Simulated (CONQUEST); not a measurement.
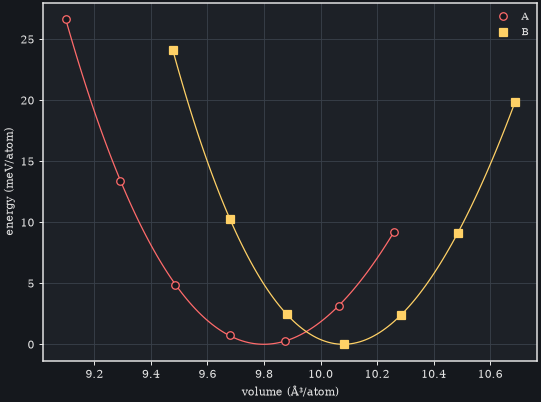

The figure compares two calculations of the energy against volume, each curve from its own zero. The first is for ScB₂, space group P6/mmm (No. 191).

The cell holds 6 atoms.

Method: DFT in numerical atomic orbitals with pseudopotentials, no spin polarisation; energies at scaled volumes of the given cell, shape and fractions fixed, counted from the fit's minimum, third-order Birch-Murnaghan fit (CONQUEST 1.3). Level: PBE.

k mesh 8×8×5; occupations Fermi–Dirac; smearing width 0.05 eV; potentials PseudoDojo NC PBE; program settings basis DZP, grid points 36,40,60.

In the second, Sc is replaced by Mg on all its sites, which gives MgB₂ in the same structure.

### Which of A and B is the second calculation, and what did the change do?

A. The equilibrium volume falls from 10.08 to 9.80 Å³/atom (−2.8 %) and the bulk modulus falls from 192 to 148 GPa (−23 %).

For both, limits of the calculation: the atomic fractions, and in a volume scan the shape, are frozen while scaling, which makes layered, chain and framework solids too stiff.

V0 and the bulk modulus come from third-order Birch–Murnaghan fits.

Of two timed runs behind this (PBE equation of state), the shorter took 12 min of wall time and the longer 19 min, on one thread of AMD EPYC 9R14 (Zen 4) or Intel Xeon 6985P-C (Granite Rapids). The hosts were shared with other jobs.
